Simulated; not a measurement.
AlCu3

Input

```
crystal:
  lattice:
    - [5.1407270496, 0.0, 0.0]
    - [-2.5703635248, 4.4520002189, -0.0667800033]
    - [0.0, -0.0626812983, 4.1787532214]
  atoms:
    - { symbol: Al, position: [0.6666666667, 0.3333333333, 0.25] }
    - { symbol: Al, position: [0.3333333333, 0.6666666667, 0.75] }
    - { symbol: Cu, position: [0.3306224908, 0.1653112454, 0.75] }
    - { symbol: Cu, position: [0.8346887546, 0.1653112454, 0.75] }
    - { symbol: Cu, position: [0.8346887546, 0.6693775092, 0.75] }
    - { symbol: Cu, position: [0.6693775092, 0.8346887546, 0.25] }
    - { symbol: Cu, position: [0.1653112454, 0.8346887546, 0.25] }
    - { symbol: Cu, position: [0.1653112454, 0.3306224908, 0.25] }
basis:
  ecutwfc: 420
kpoints:
  mp_grid: { grid: [12, 12, 10] }
hamiltonian:
  xc: pbesol
scf:
  occupations: { method: gaussian, width: 0.15 }
output:
  forces: true
  stress: true
  eigenvalues: true
  write_density: true
  write_potential: true
  elf: true
  volumetric_format: npy
```

Run with:

```sh
dft run input.yaml --threads 2 --pin off --max-ram 5120MiB --backend cpu --events-out ev --progress --plain --runs-dir out
```

Below, planes, directions and counts refer to the conventional cell (a = 8.91 Å, b = 5.14 Å, c = 4.18 Å, α = 90.00°, β = 91.72°, γ = 90.00°).

Space group C2/m; a structure from a database of computed crystals, not necessarily the ambient phase; changed on purpose from its base cell (strain -0.0300 x Voigt [0, 0, 0, 1, 0, 0], atoms carried along); computed without spin polarisation.

Level of theory: DFT PBEsol, scalar-relativistic, plane waves, PAW.

Q: Predict the valence pseudo-density and electron localisation function between the atoms.

A: Al–Cu (2.57 Å): ρ is about 0.27 e/Å³ halfway; the ELF is about 0.40 at the midpoint.

Q: Does the calculation make it a metal, or give it a gap?

A: It has no gap at the Fermi level in this calculation.

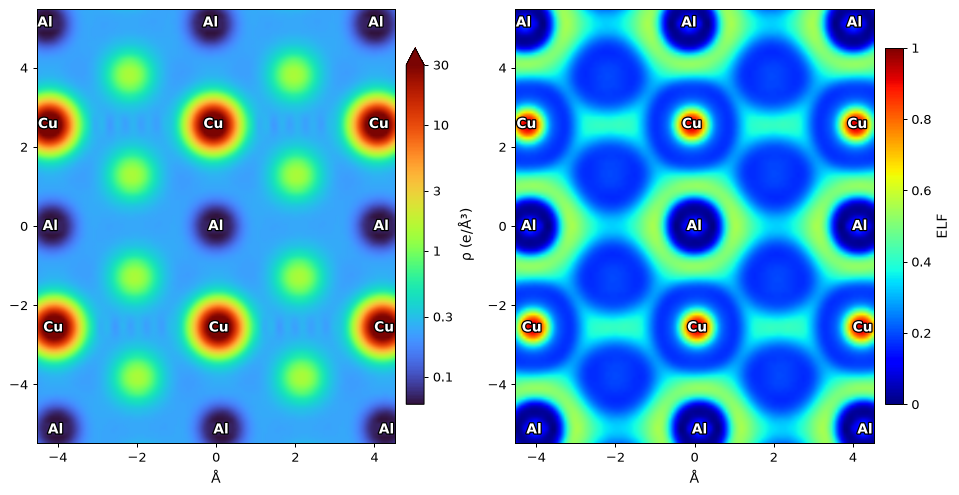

Computed valence pseudo-density and electron localisation function on the (110) plane of the conventional cell, in this order. Atoms just off the plane (Cu, 0.7 Å away) can leave unmarked features too.

In a PAW calculation such maps are meaningful between the atoms, not at the nuclei.

Timing: the PBEsol single point behind this (8 atoms in its input) needed 3.3 min of wall time on 2 threads of Intel Xeon at 2.5 GHz (Skylake/Cascade Lake), with a peak memory of 1.8 GiB. The host was shared with other jobs. The program was a development build.
